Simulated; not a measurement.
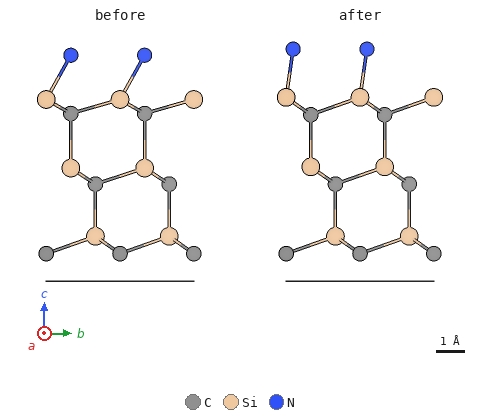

The structure of a slab of composition Si3C3N (cut from the F-43m phase) before (left) and after (right) a constrained relaxation, at one scale.

A ball-and-stick model of the 2 × 2 repeat of the cell, outlined in the plane, without the vacuum, seen along the a axis.

Case: N put at a bridge C-C site. The slab is the (1 1 1) face of SiC with N on it. 3 atoms are held fixed.

Method: DFT PBEsol, scalar-relativistic, plane waves, PAW. Set-up: plane-wave cutoff 420 eV; k-point mesh 9 × 9 × 1; occupations gaussian; smearing width 0.05 eV; collinear spin; dipole correction; atoms relaxed in a fixed cell; force threshold 0.03 eV/Å; at most 70 steps.

Describe what moved and what it gained.

After 5 accepted moves (6 points after the start) the energy has fallen by 0.240 eV per cell of the calculation. The largest force component left free by the constraints goes from 2.4 to 0.018 eV/Å. 1 step only repeated the SCF at the same geometry. The largest move is that of the N atom, 0.68 Å at 71° to the normal (+c side). Largest moves by element: N 0.68 Å, Si 0.08 Å, C 0.04 Å. The lattice vectors keep their values. Some distances before and after: C–Si 1.973 → 1.884 Å, N–Si 1.831 → 1.763 Å, C–Si 1.850 → 1.887 Å, C–Si 1.870 → 1.885 Å. Among the angles between lasting bonds that change: C–Si–N 135.0° → 117.7°, C–Si–N 90.4° → 105.2°, Si–C–Si 105.9° → 109.5°. Cost: 11 min on 1 thread of Intel(R) Xeon(R) Processor @ 2.50GHz (Skylake/Cascade Lake), with other jobs on the host, peak memory 0.58 GiB.

Limits of the set-up: the periodic images lie only 3.1 Å apart, so the values are limited by the cell's size.
